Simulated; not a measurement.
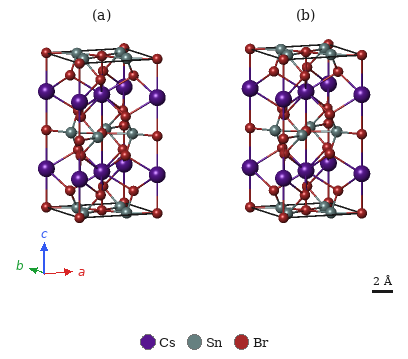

The structure of crystalline CsSn₂Br₅ (built on the database structure type) before (left) and after (right) a relaxation, at one scale.

A ball-and-stick model of the conventional cell (2 times the calculation's cell), seen slightly off an axis. Lengths and directions refer to the drawn axes.

All numbers below come from DFT, PBE, plane waves, PAW.

Input
```yaml
crystal:
  lattice:
    - [-4.2764268609, 4.2764268609, 7.8858189898]
    - [4.2764268609, -4.2764268609, 7.8858189898]
    - [4.2764268609, 4.2764268609, -7.8858189898]
  atoms:
    - { symbol: Cs, position: [0.25, 0.25, 0.0] }
    - { symbol: Cs, position: [0.75, 0.75, 0.0] }
    - { symbol: Sn, position: [0.18509733, 0.68509732, 0.87019465] }
    - { symbol: Sn, position: [0.68509732, 0.81490268, 0.5] }
    - { symbol: Sn, position: [0.31490268, 0.18509732, 0.5] }
    - { symbol: Sn, position: [0.81490267, 0.31490268, 0.12980535] }
    - { symbol: Br, position: [0.46564939, 0.96564939, 0.1785183] }
    - { symbol: Br, position: [0.21286891, 0.71286891, 0.1785183] }
    - { symbol: Br, position: [0.53435061, 0.03435061, 0.8214817] }
    - { symbol: Br, position: [0.03435061, 0.21286891, 0.5] }
    - { symbol: Br, position: [0.71286891, 0.53435061, 0.5] }
    - { symbol: Br, position: [0.96564939, 0.78713109, 0.5] }
    - { symbol: Br, position: [0.5, 0.5, 0.0] }
    - { symbol: Br, position: [0.0, 0.0, 0.0] }
    - { symbol: Br, position: [0.78713109, 0.28713109, 0.8214817] }
    - { symbol: Br, position: [0.28713109, 0.46564939, 0.5] }
kpoints:
  mp_grid: { grid: [4, 4, 4] }
hamiltonian:
  xc: pbe
scf:
  occupations: { method: fermi_dirac, width: 0.02 }
relax:
  f_tol: 0.005
  cell: {}
```

Q: What changed between the two?

A: The largest moves relative to the cell, 0.050 Å, are those of 8 atoms (Br7, Br8, Br9, Br10 and others). Br12 goes roughly along [−1 1 −1]. Largest moves by element: Br 0.050 Å, Sn 0.002 Å. Cs stays in place. Cell: a = b 8.553 → 8.617 Å (+0.8 %), c 15.772 → 16.167 Å (+2.5 %). Volume +4.1 %. Near-neighbour distances that change, for instance: Cs1–Br13 3.943 → 4.042 Å, Cs1–Br10 3.756 → 3.832 Å, Sn3–Br7 2.730 → 2.760 Å, Sn3–Br13 3.124 → 3.147 Å. The space group stays I4/mcm (No. 140). The energy falls by 52.0 meV per cell of the calculation in 5 accepted moves (6 points after the start). Largest force component: 0.13 eV/Å at the start, 0.0017 eV/Å at the end. Pressure: 0.75 GPa at the start and 0.00 GPa at the end. At 1 point the geometry stayed and the basis and grid were re-selected for the new cell (energy shift of 2.0 meV per cell of the calculation at most each time).

Run time: the PBE relaxation behind this (16 atoms in its input) took 17 s (wall time) on one NVIDIA H100 GPU, with 2 threads of AMD EPYC 7R13 (Zen 3). The host was shared with other jobs. The program was a development build.
